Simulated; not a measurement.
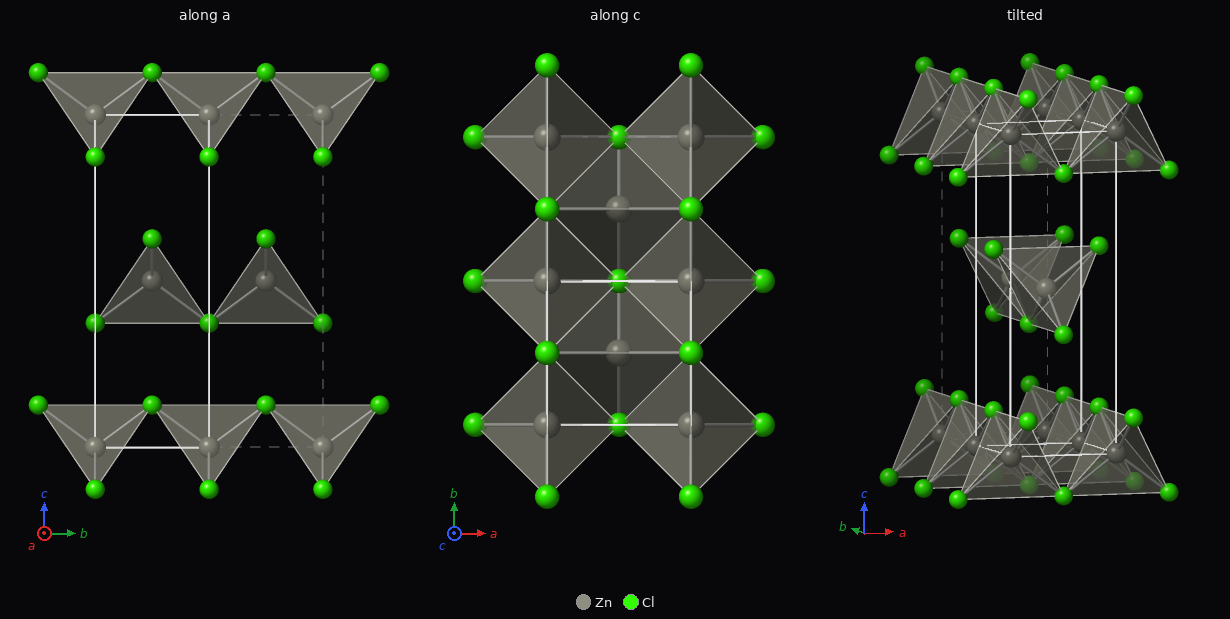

Polyhedral drawing of the structure, looking along the a axis, along the c axis and slightly off an axis. The conventional unit cell (solid box) is repeated to 1×2×1 cells. Some neighbours outside the box are added. Cell: a = 3.680 Å, b = 3.680 Å, c = 10.750 Å, α = 90.00°, β = 90.00°, γ = 90.00°.

Chemical formula ZnCl2. Space group: P4_2/nmc (No. 137). Lattice: primitive tetragonal. The cell comprises 2 formula units: 2 Zn, 4 Cl. The polyhedra are ZnCl4 tetrahedra; they share corners. The Zn atoms are each bonded to four Cl in a tetrahedral arrangement at about 2.3 Å. Each Cl has two Zn in a bent arrangement at about 2.3 Å. The bonds build ZnCl2 layers parallel to (001).

The initial geometry was a structure as deposited in the Crystallography Open Database. Relaxation method: DFT PBE+D3(BJ), scalar-relativistic, plane waves, PAW.

Time and hardware: a run of the PBE+D3(BJ) cell relaxation behind this (6 atoms in its input) took 19 s (wall time) on 2 threads of Arm Neoverse V1, with a peak memory of 0.43 GiB. The host was shared with other jobs. The program was a development build.
